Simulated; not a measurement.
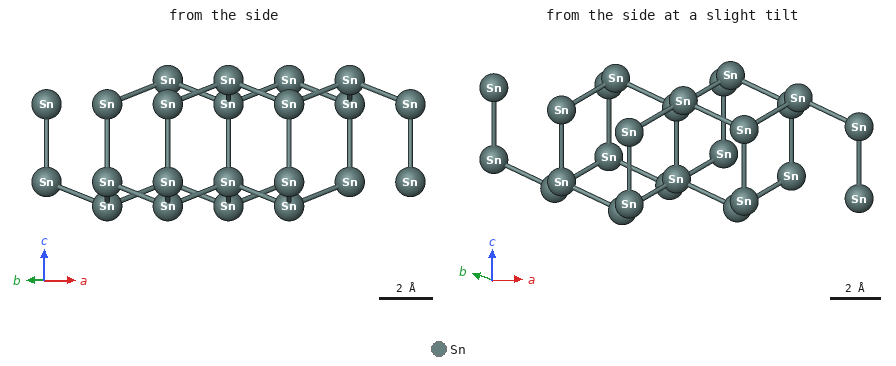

A ball-and-stick picture of a periodic slab, seen from the side and from the side at a slight tilt. The surface normal points up in side views; the vacuum is left out. 2×2 cells are drawn in the plane, with atoms at the edges repeated.

The cell holds 4 Sn.

### What is the slab's thickness, atom centre to atom centre?

About 4.8 Å from the lowest to the highest atom.

### Count the planes and say what each contains, starting at the top.

Four planes: Sn / Sn / Sn / Sn.

### What is bonded to what?

Sn takes two kinds of site: 2c with four Sn in a tetrahedral arrangement at about 2.8 to 3.0 Å; 2d with three Sn in a trigonal pyramidal arrangement at about 2.8 Å. The contacts within bonding distance build Sn layers parallel to the surface.

The starting point was a structure listed in the Materials Project, with elements exchanged, so it need not be a known form of the compound. The final geometry of a relaxation with DFT PBE+D3(BJ), scalar-relativistic, plane waves, PAW is shown.

Timing: the PBE+D3(BJ) cell relaxation behind this (4 atoms in its input) needed 95 s of wall time on one thread of Arm Neoverse V2, with a peak memory of 0.96 GiB. The host was shared with other jobs. The program was a development build.
